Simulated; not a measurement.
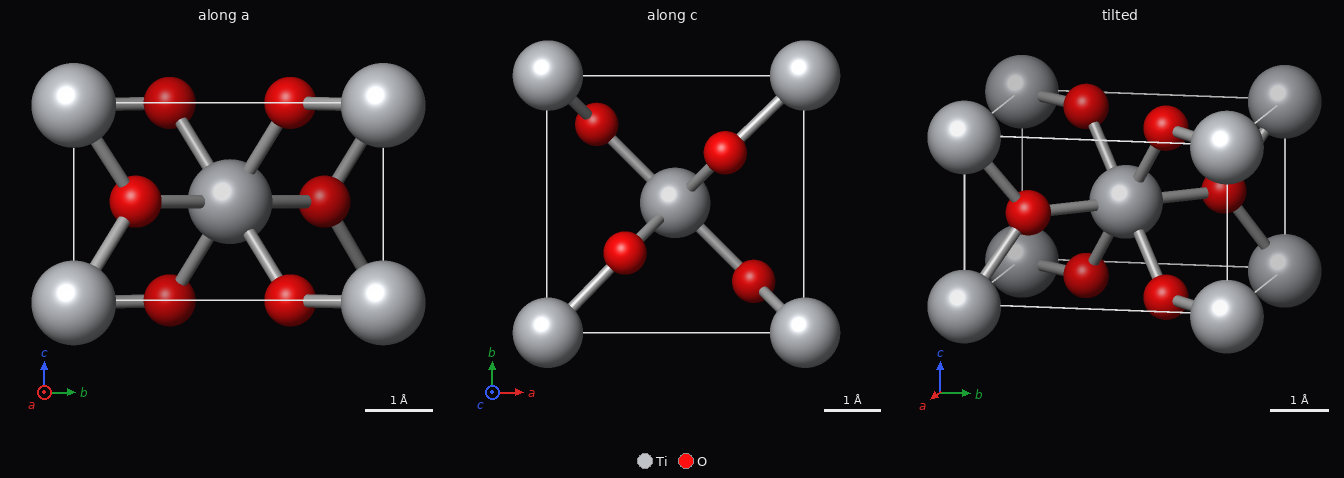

Ball-and-stick drawing of the structure, looking along the a axis, along the c axis and slightly off an axis. The wireframe shows the unit cell.

### What is the formula unit?

TiO$_{2}$. The cell holds 2 Ti, 4 O, counting shared atoms by their share.

### How many neighbours does O have, and of what kind?

Each O has three Ti at about 1.9 to 2.0 Å.

### Is the bonded network molecular, chain-like, layered or three-dimensional?

The bonds build a three-dimensional framework.

The model was built from a structure as deposited in the Crystallography Open Database. The cell was then strained or its atoms displaced on purpose. It went into a calculation with the program.

Time and hardware: the PBE single point behind this (6 atoms in its input) took 31 s of wall time on one thread of AMD EPYC 7R43 (Zen 3), with a peak memory of 0.45 GiB. The host was shared with other jobs. The program was a development build.
